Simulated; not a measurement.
```xyz
12
Lattice="-2.5440 0.0000 0.0000 -1.2720 -2.2031 0.0000 0.0000 0.0000 12.6232" Properties=species:S:1:pos:R:3 pbc="T T T"
B    -2.5440   -1.4688    4.2069
B    -2.5440   -1.4688    8.4146
B    -2.5440   -1.4688   12.6224
B    -1.2720   -0.7344    2.1030
B    -1.2720   -0.7344    6.3107
B    -1.2720   -0.7344   10.5186
N    -2.5440   -1.4688    2.6307
N    -2.5440   -1.4688    6.8384
N    -2.5440   -1.4688   11.0462
N    -1.2720   -0.7344    0.5268
N    -1.2720   -0.7344    4.7346
N    -1.2720   -0.7344    8.9423
```

Space group P6₃mc; a cell that goes back to a database of computed crystals (as listed there, or changed since), not necessarily the ambient phase.

Computed with DFT r2SCAN, scalar-relativistic, plane waves, PAW.

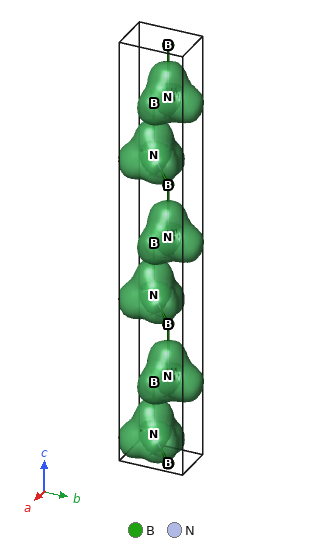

BN. Isosurface of the electron localisation function at 0.7 (green), seen slightly off an axis. Only the valence region is drawn (cores and ρ < 0.01 e/Å³ removed). Sticks mark near contacts.

Question: What do the ELF domains correspond to?

Answer: At this value the surface marks out six regions on N in which the atom's valence shell and bonds are merged, counted in one cell of 12 atoms. Regions shared between cells count once.

Values along some short contacts:
B–N (1.56 Å): the ELF peaks at about 0.95 between the atoms, as expected for a shared but strongly polarised pair.

Question: Does the calculation give a band gap?

Answer: It is gapped, with a Kohn–Sham gap of 6.0 eV on the k-point mesh (the band edges may lie off the mesh, which would make the gap smaller).

Cost: the r2SCAN single point behind this (12 atoms in its input) took 3.8 s on 2 threads of Intel Xeon 6975P-C (Granite Rapids), with a peak memory of 0.51 GiB. Command: `dft run input.yaml --threads 2 --pin off --max-ram 5120MiB --backend cpu --events-out ev --progress --plain --runs-dir out`. The host was shared, and the program was a development build.
